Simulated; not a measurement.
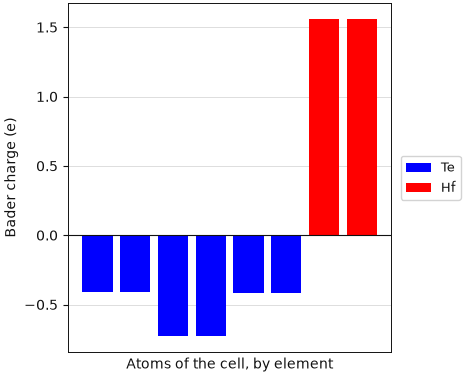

Bader charges of the atoms (positive: electrons lost).

System: HfTe$_{3}$, space group P2_1/m (No. 11), 8 atoms in the cell.

```cif
data_structure
_symmetry_space_group_name_H-M 'P 1'
_symmetry_Int_Tables_number 1
_cell_length_a 5.8568
_cell_length_b 3.8272
_cell_length_c 10.0643
_cell_angle_alpha 90.000
_cell_angle_beta 97.508
_cell_angle_gamma 90.000
_cell_volume 223.66
loop_
_atom_site_label
_atom_site_type_symbol
_atom_site_fract_x
_atom_site_fract_y
_atom_site_fract_z
_atom_site_occupancy
Hf1 Hf 0.28784 0.75000 0.16804 1
Hf2 Hf 0.71216 0.25000 0.83196 1
Te1 Te 0.42830 0.75000 0.66718 1
Te2 Te 0.57170 0.25000 0.33282 1
Te3 Te 0.76308 0.75000 0.05390 1
Te4 Te 0.23692 0.25000 0.94610 1
Te5 Te 0.91748 0.75000 0.66321 1
Te6 Te 0.08252 0.25000 0.33679 1
```

Level of theory: DFT PBEsol, scalar-relativistic, plane waves, PAW, no spin polarisation, 6×10×4 k mesh, 420 eV cutoff, Gaussian smearing of 0.1 eV.

Q: Which way does charge flow, and how much?

A: The Bader charges are Hf +1.56 e and Te from −0.73 to −0.41 e. Electrons move from Hf to Te, 3.1 e a cell.

Q: Are all Te atoms alike?

A: The charges of the Te atoms differ by up to 0.31 e, so they sit on unlike sites.

Spin-orbit coupling is left out, which matters for Hf.

Timing: the PBEsol single point behind this (8 atoms in its input) took 4.6 min on 2 threads of Arm Neoverse V1, with a peak memory of 2.6 GiB. The command was `dft run input.yaml --threads 2 --pin off --max-ram 5120MiB --backend cpu --events-out ev --progress --plain --runs-dir out`. The host was shared with other jobs. The program was a development build.
